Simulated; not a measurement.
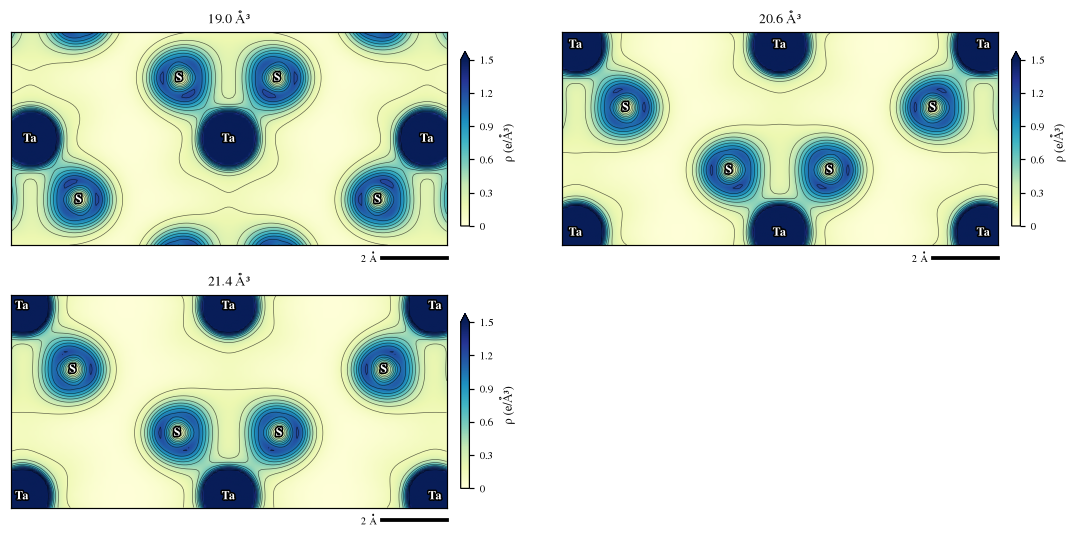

TaS₂. The valence pseudo-density of cells scaled evenly to different volumes (given per atom above each panel), on the (110) plane of each (indices in the axes of the cell below), at one length scale and on one colour scale.

A structure from a database of computed crystals, not necessarily the ambient phase.

These are results of an electronic-structure code, Kohn-Sham DFT of a periodic cell, rPW86-PBE with rVV10, built-in PAW, not measurements.

The largest cell:

```
Ta S
1.0
     3.40400    0.00000    0.00000
    -1.70200    2.94795    0.00000
     0.00000    0.00000   12.79724
Ta S
2 4
Direct
  0.00000 0.00000 0.75000
  0.00000 0.00000 0.25000
  0.33333 0.66667 0.37347
  0.66667 0.33333 0.87347
  0.66667 0.33333 0.62653
  0.33333 0.66667 0.12653
```

| volume (Å³/atom) | Ta–S contact in the plane (Å) | ρ at its midpoint (e/Å³) | pressure (GPa) | 
| --- | --- | --- | --- |
| 18.98 | 2.423 | 0.586 | 13.0 | 
| 20.60 | 2.490 | 0.526 | 0.9 | 
| 21.00 | 2.506 | ? | ? | 
| 21.40 | 2.522 | 0.500 | −3.5 | 

**What values belong in the row with question marks?**

Over the known rows ln ρ falls by 1.60 per Å of Ta–S distance (a least-squares line), which gives 0.513 e/Å³ at 2.506 Å; the calculation gives 0.512 e/Å³. For the pressure, a straight line in volume between the neighbouring rows gives −1.3 GPa; the calculation gives −1.4.

Time and hardware: 4 timed runs behind this (inputs of 6 atoms) took 4.4 to 4.9 s of wall time each, on 2 threads of Arm Neoverse V1. Launch command: `dft run input.yaml --threads 2 --pin off --max-ram 5120MiB --backend cpu --events-out ev --progress --plain --runs-dir out`. The hosts were shared, and the program was a development build.
